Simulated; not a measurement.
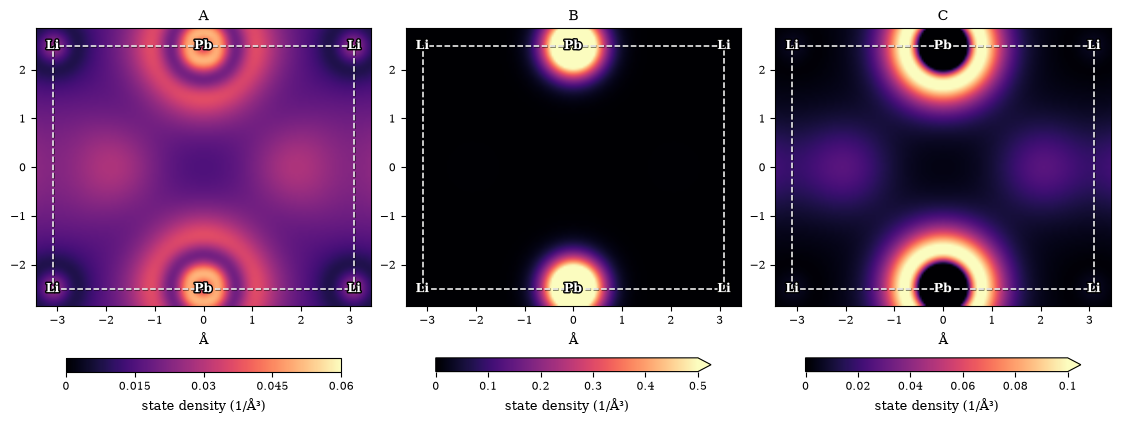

LiPb: densities of the states in three energy windows, on the (11̄0) plane of the conventional cell.

Space group R-3m. Spin-orbit coupling, left out here, splits and shifts the levels of such heavy elements, by tenths of an eV up to several eV.

Method: DFT PBE, scalar-relativistic, plane waves, PAW.

In a PAW calculation such maps are meaningful between the atoms, not at the nuclei.

Match the panels to the energy ranges (zero at the Fermi level): −17.00 to −16.59 eV, −10.6 to −6.0 eV and −1.2 to 0.0 eV.

Panel A: −1.2 to 0.0 eV, the filled states just under the Fermi level, mainly Pb 6p (85 %) and Pb 6s (10 %).
Panel B: −17.00 to −16.59 eV, a separate group of bands (semicore or deep states), mainly Pb 5d (over 95 %).
Panel C: −10.6 to −6.0 eV, a separate group of bands, mainly Pb 6s (80 %), Pb 6p (10 %) and Li 2s (10 %).
The characters are Löwdin shares on a minimal set of atomic orbitals. At the bottom of an sp band the diffuse p orbitals of such a set take a share of s-like charge between the atoms, so the p share there is overstated.

The run took 5.5 s on 1 thread of Arm Neoverse N1, with other jobs on the host, peak memory 0.32 GiB.
